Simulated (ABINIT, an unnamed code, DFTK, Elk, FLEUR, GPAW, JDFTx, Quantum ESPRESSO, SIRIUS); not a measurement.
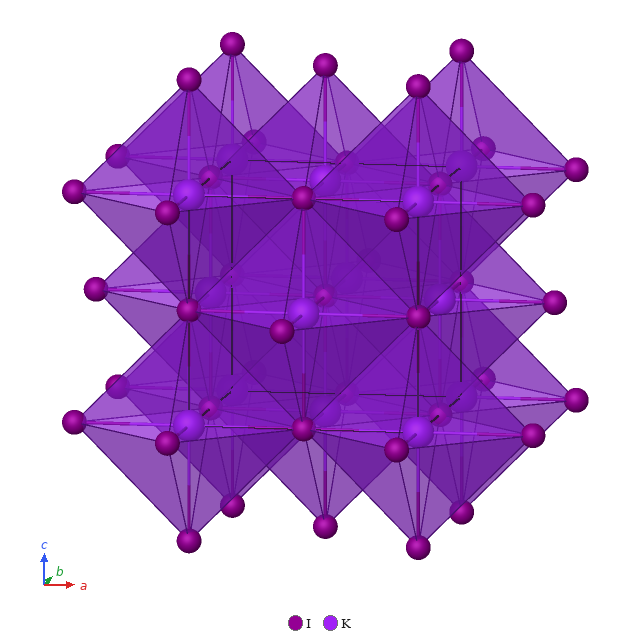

KI, rock salt (NaCl type), space group Fm-3m (No. 225), a = 7.066 Å, b = 7.066 Å, c = 7.066 Å, α = 90.00°, β = 90.00°, γ = 90.00°. The structure above is drawn in polyhedral style and viewed slightly off an axis. One conventional unit cell is framed, with atoms on its boundary repeated. Some atoms of the next cells are drawn as well. The cell is a structure as deposited in the Crystallography Open Database.

One fixed geometry in nine programs or potential sets. Alike in all runs: functional PBE; k mesh 7 × 7 × 7 on the run's cell of 2 atoms; occupations fermi-dirac, width 0.05 eV; no spin polarisation; no spin-orbit coupling. A dash marks a pressure that wasn't computed or isn't reliable.

| program | gap (eV) | pressure (GPa) |
| --- | --- | --- |
| FLEUR (all-electron) | 3.96 | - |
| GPAW (PAW data 1.2.1) | 3.98 | 0.6 |
| Quantum ESPRESSO (SSSP 1.3 efficiency) | ? | ? |
| JDFTx (PseudoDojo 0.5 standard with smoothed tails) | 3.96 | 0.6 |
| unnamed-code LAPW (all-electron) | 3.97 | 0.6 |
| Elk (all-electron) | 3.97 | - |
| ABINIT (JTH PAW PBE v2.0) | 3.96 | 0.6 |
| SIRIUS (PseudoDojo 0.4.1 standard) | 3.96 | 0.6 |
| DFTK (PseudoDojo 0.4.1 standard) | 3.96 | 0.6 |

What does Quantum ESPRESSO (SSSP 1.3 efficiency) give?

Answer. A gap of 3.96 eV and a pressure of 0.6 GPa. The other rows span 3.96 to 3.98 eV and 0.6 to 0.6 GPa.

Is this cell larger or smaller than the equilibrium cell of this functional?

Answer. Smaller: all pressures given are positive (0.6 to 0.6 GPa), so its volume would grow, by the pressure over the bulk modulus to first order.

Gaps are the least found on the k-mesh, which misses some points of high symmetry; where the band edges lie there, the true gap is smaller, at times by an eV. Plane-wave pressures hold the error of each finite cutoff.

Notes on single rows: JDFTx (PseudoDojo 0.5 standard with smoothed tails): the empty levels aren't tightly converged.

Caveat: spin-orbit coupling is left out, which shifts the gaps of compounds of heavy elements; semilocal functionals give gaps below the measured ones.

Cost (inputs of 2 atoms, wall time): PBE single point in the unnamed code, 4.2 s on one thread. Time covers all that its run computed. The hosts were shared with other jobs. The unnamed code was a development build. Quantum ESPRESSO was version 7.5.
